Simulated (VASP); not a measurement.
System: NbB₂, space group P6/mmm (No. 191).

Starting cell:
```xyz
3
Lattice="3.0734 0.0000 0.0000 -1.5367 2.6617 0.0000 0.0000 0.0000 3.2751" Properties=species:S:1:pos:R:3 pbc="T T T"
Nb   -1.5367    2.6617    0.0000
B     0.0000    1.7744    1.6375
B     1.5367    0.8872    1.6375
```

Computed with VASP 6.6.1: plane-wave DFT, no spin polarisation; elastic constants in Voigt order on the axes of the given cell. Level: LDA.

k mesh 9×9×6; occupations Gaussian; smearing width 0.1 eV; potentials VASP PAW LDA potentials, recommended; wave cutoff 350 eV.

Predict the Young's modulus as a function of direction in the xy, xz and yz planes.

Over all directions E runs from 250 to 581 GPa, a ratio of 2.3. E is 464 GPa along x, 464 GPa along y and 250 GPa along z, and 580 GPa along the body diagonal x + y + z. The Hill averages are K = 318 GPa and G = 200 GPa; K/G = 1.60.

Stiffness matrix C (GPa), Voigt order:
```csv
,xx,yy,zz,yz,xz,xy
xx,611.0,126.2,246.7,0.0,0.0,0.0
yy,126.2,611.0,246.7,0.0,0.0,0.0
zz,246.7,246.7,415.5,0.0,0.0,0.0
yz,0.0,0.0,0.0,242.4,0.0,0.0
xz,0.0,0.0,0.0,0.0,242.4,0.0
xy,0.0,0.0,0.0,0.0,0.0,242.4
```

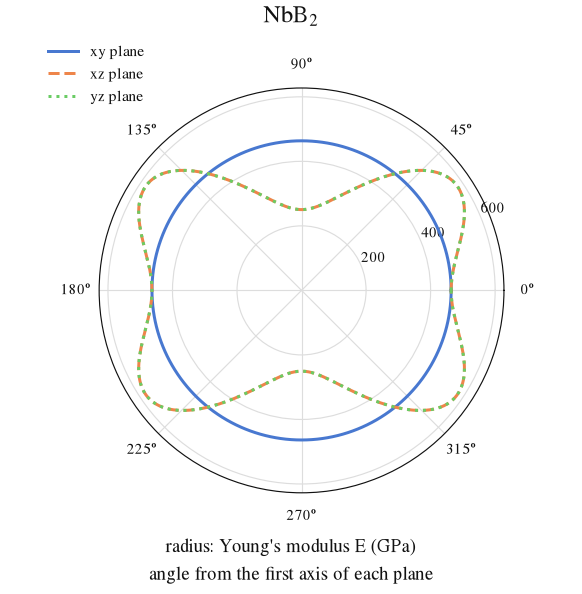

Cost: the LDA single point behind this (3 atoms in its input) took 89 s on 4 MPI ranks of AMD EPYC 7R13 (Zen 3). The command was `mpirun -np 4 vasp_std > vasp.out`. The host was shared with other jobs.
